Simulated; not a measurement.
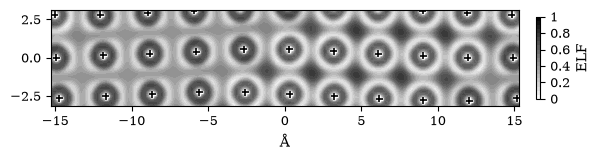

The electron localisation function on a plane through atoms (crosses mark nuclei in the plane).

Level of theory: DFT r2SCAN, scalar-relativistic, plane waves, PAW.

Candidates:
A. Ti, a = 2.84 Å, b = 2.84 Å, c = 4.25 Å, α = 90.02°, β = 90.02°, γ = 90.00°. Space group I4/mmm; changed on purpose from its base cell (band edges of the strained film's bulk); computed without spin polarisation.
B. TiW (interface cell), a = 2.84 Å, b = 2.84 Å, c = 29.87 Å, α = 59.48°, β = 59.48°, γ = 90.00°. Computed without spin polarisation.

Question: Which candidate gave the map?

Answer: Candidate B: TiW on the (11̄0) plane of the calculation cell, which holds W and Ti. W–W (2.66 Å): the ELF is about 0.40 at the midpoint. Ti–W (2.80 Å): the ELF is about 0.30 at the midpoint.

Time and hardware: of two timed runs behind this, the shorter took 11 s of wall time and the longer 22 min, on 2 threads of Intel Xeon Platinum 8259CL (Skylake/Cascade Lake). The hosts were shared, and the program was a development build.
